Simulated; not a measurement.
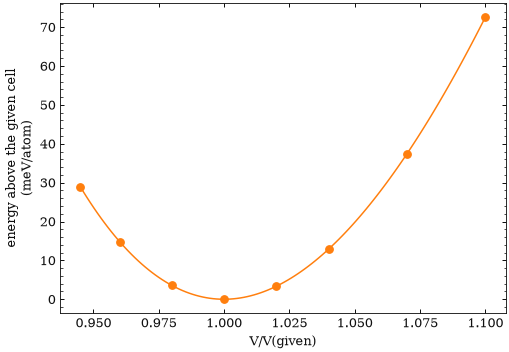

The plot gives the computed energy above the given cell against V/V(given) for Si₂Mo, space group I4/mmm (No. 139).

Structure:
```
CELL_PARAMETERS angstrom
-1.60852 1.60852 3.93657
1.60852 -1.60852 3.93657
1.60852 1.60852 -3.93657
ATOMIC_POSITIONS crystal
Si 0.33511 0.33511 0.00000
Si 0.66489 0.66489 0.00000
Mo 0.00000 0.00000 0.00000
```

How it was computed, with an electronic-structure code: plane-wave density functional theory, PAW datasets, Gaussian smearing 0.05 eV: equation of state, the given cell scaled in volume with shape and atoms relaxed at each volume (as far as symmetry leaves them free); third-order Birch-Murnaghan fit. Level: PBE, no spin polarisation.

- PAW set: soft_2
- wave cutoff: 420 eV
- k mesh: 14×14×14

V(given) is 13.58 Å³/atom.

From this curve and the settings, what does the calculation give for the pressure at the same points?

The pressure falls from 13.1 GPa at V/V(given) 0.945 to −15.7 GPa at 1.100, and changes sign near 1.000.

```
V/V(given)  pressure (GPa)
     0.945            13.1
     0.960             9.1
     0.980             4.3
     1.000             0.0
     1.020            -3.9
     1.040            -7.3
     1.070           -11.9
     1.100           -15.7
```

Wall-clock times with 3 atoms in the input, where recorded: PBE fixed-volume relaxation (7 runs), 5.2 to 9.1 s each; PBE single point, 13 s. They ran on 4 threads of Arm Neoverse V2. This isn't a like-for-like benchmark. The hosts were shared, so the times are rough. The program was a development build.
